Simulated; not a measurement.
**A series of single points on TiO**

System: TiO (Fm-3m, 2 atoms in the cell).
Method: DFT PBE, scalar-relativistic, plane waves, PAW, no spin polarisation.

The 6 runs differ only in the geometry, by an even scaling of the cell at fixed fractional positions. The structure derives from a Materials Project entry.

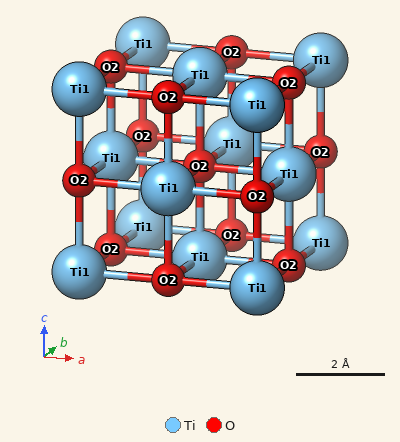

Figure 1. The structure of run 4 (ball-and-stick view of the cell 4 times as large as that of the calculation, set on its symmetry axes, seen slightly off an axis; atoms are numbered from 1 in the order of the input).

## Input of run 4
```yaml
crystal:
  lattice:
    - [0.0, 2.161884471, 2.161884471]
    - [2.161884471, 0.0, 2.161884471]
    - [2.161884471, 2.161884471, 0.0]
  atoms:
    - { symbol: Ti, position: [0.0, 0.0, 0.0] }
    - { symbol: O, position: [0.5, 0.5, 0.5] }
basis:
  ecutwfc: 420
kpoints:
  mp_grid: { grid: [16, 16, 16] }
hamiltonian:
  xc: pbe
scf:
  occupations: { method: gaussian, width: 0.1 }
output:
  forces: true
  stress: true
  eigenvalues: true
```

Command:
```bash
dft run input.yaml --threads 1 --pin off --max-ram 2560MiB --backend cpu --events-out ev --progress --plain --runs-dir out
```

Lattice vectors (Å) and fractional positions of run 4:
```
   0.000000    2.161884    2.161884
   2.161884    0.000000    2.161884
   2.161884    2.161884    0.000000
Ti  0.000000  0.000000  0.000000
O   0.500000  0.500000  0.500000
```

Run 2 differs from it as follows:
```diff
-    - [0.0, 2.161884471, 2.161884471]
-    - [2.161884471, 0.0, 2.161884471]
-    - [2.161884471, 2.161884471, 0.0]
+    - [0.0, 2.0969883849, 2.0969883849]
+    - [2.0969883849, 0.0, 2.0969883849]
+    - [2.0969883849, 2.0969883849, 0.0]
```

## Results, with one run withheld

| run | volume per atom (Å³) | free energy per atom, from the lowest run given (meV) | pressure (GPa) |
| --- | --- | --- | --- |
| 1 | 8.633 | 117.16 | 37.65 |
| 2 | 9.221 | ? | ? |
| 3 | 9.516 | 0.56 | 7.19 |
| 4 | 10.104 | 0.00 | −6.17 |
| 5 | 10.398 | 16.24 | −11.38 |
| 6 | 10.791 | 51.43 | −17.12 |

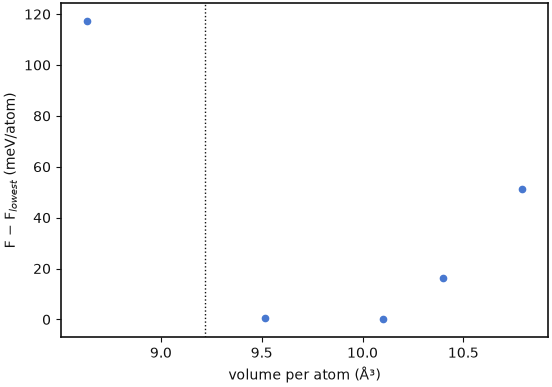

Figure 2. Free energy per atom of the runs given; the dotted line marks run 2.

Fit the runs given and predict run 2.

A cubic polynomial in V^(−2/3) (the Birch–Murnaghan form), fitted to the 5 runs given, misses them by at most 0.01 meV per atom. With x = V^(−2/3) − 0.21779 Å⁻², it reads F = −5.7599 − 287.21 x + 3.2028e+05 x² + 3.3422e+05 x³ (meV per atom). At run 2 it gives 21.43 meV per atom, and the run itself gives 21.36. The slope of the fit gives a pressure −dF/dV of 15.73 GPa there, and the run prints 15.71 GPa. The fit has its minimum at 9.809 Å³ per atom, where V d²F/dV² gives 222 GPa: the bulk modulus at this level, since symmetry fixes the shape and the positions.

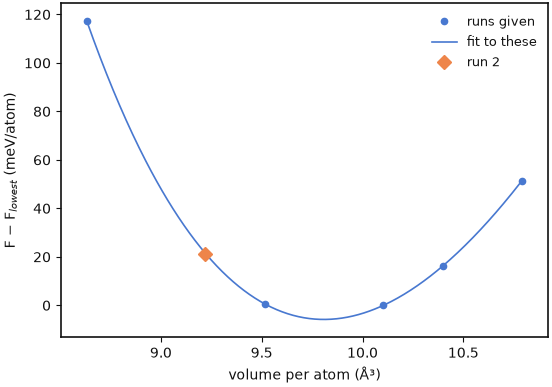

Figure 3. The fit and the withheld run.

## Output, shortened to warnings, some set-up lines, iterations and results (run 2)
```
Basis set: ecut = 420 eV, 339 PW (Γ), exchange–correlation on 40×40×40 points (8 copies of the dense FFT grid, shifted against one another)
Symmetry: 48 space group operations
k-points: 145 of 4096
Initial density: superposition of atomic densities (neutral atoms: chi_scale 0, normalization atom), corrected by the library's trained network
[...]
SCF iter   1: F=—  HF=-3069.133406 eV  |F-HF|=—  |Δ(HF+E_count)|=         —  Δρ=4.57e-3  dr2=3.93e-3  ethr=1.77e-3  ⟨swp⟩=4.5  Hψ=8724  notcnv=0
SCF iter   2: F=—  HF=-3069.132824 eV  |F-HF|=—  |Δ(HF+E_count)|=   5.82e-4  Δρ=2.91e-3  dr2=1.74e-3  ethr=2.18e-5  ⟨swp⟩=1.0  Hψ=3045  notcnv=0
SCF iter   3: F=—  HF=-3069.132544 eV  |F-HF|=—  |Δ(HF+E_count)|=   2.79e-4  Δρ=5.97e-4  dr2=5.03e-5  ethr=9.67e-6  ⟨swp⟩=2.2  Hψ=2372  notcnv=0  defer=2
SCF iter   4: F=—  HF=-3069.132589 eV  |F-HF|=—  |Δ(HF+E_count)|=   4.44e-5  Δρ=1.38e-4  dr2=1.46e-6  ethr=2.79e-7  ⟨swp⟩=2.1  Hψ=2651  notcnv=0  defer=2
SCF iter   5: F=—  HF=-3069.132590 eV  |F-HF|=—  |Δ(HF+E_count)|=   9.89e-7  Δρ=3.23e-5  dr2=1.32e-7  ethr=8.09e-9  ⟨swp⟩=2.0  Hψ=3171  notcnv=0  defer=2
SCF iter   6: F=-3069.132590 eV  HF=-3069.132590 eV  |F-HF|=4.32e-9  |Δ(HF+E_count)|=  8.99e-10  Δρ=6.70e-6  dr2=5.49e-9  ethr=5.56e-10  ⟨swp⟩=4.9  Hψ=7225  notcnv=0
SCF 1 converged in 6 iterations: F = -3069.132590 eV  dr2 = 5.49e-9
SCF converged after 6 iterations
Free energy (F): -3069.132590 eV
Harris-Foulkes:  -3069.132590 eV  (|F-HF|=4.32e-9)
Internal energy: -3069.126634 eV  (E = F + TS)
E sigma→0 (E₀):  -3069.129612 eV
Entropy (-TS):   -0.005956 eV (-2.978 meV/atom)
Fermi energy:    18.712246 eV
--- Per-component energies (eV) ---
  E_band       = -78.873088
  E_kinetic    = 455.534186
  E_local      = -866.802655  (includes V_loc(G=0)·N_el)
  E_nonlocal   = 57.658649
  E_hartree    = 351.352335
  E_xc         = -173.510848
  E_vxc        = -219.335737  (∫ρ·V_xc dr)
  E_paw        = -1207.218362  (= ΣΔE_a)
  E_vpaw       = -208.634184  (= ΣTr[D̂ρ^β])
  E_aug_tail   = 0.002494  (compensation charges beyond the density's cutoff)
  E_ewald      = -1686.142434
  E_smearing   = -0.005956  (= −TS)
  E_closure    = 0.000000  (closes the sum)
  Σ components = -3069.132590   (vs F -3069.132590, Δ=0.00e0)
--- Forces (eV/Å), atoms counted from 1 ---
  atom   1  Ti    -0.00000000     0.00000000    -0.00000000
  atom   2  O      0.00000000     0.00000000     0.00000000
  max |Σ_I F_I| component: 1.32e-29 eV/Å
--- Stress (GPa, compression-positive) ---
       15.712482       0.000000       0.000000
        0.000000      15.712482       0.000000
        0.000000       0.000000      15.712482
  P = ⅓ Tr σ = 15.7125 GPa (157.125 kbar)
```

Run times: 6 timed runs behind this (PBE single point; inputs of 2 atoms) took 1.2 to 2.1 s of wall time each (median 1.5 s), on one thread of Intel Xeon 6975P-C (Granite Rapids). The hosts were shared, so the times are rough. The program was a development build.
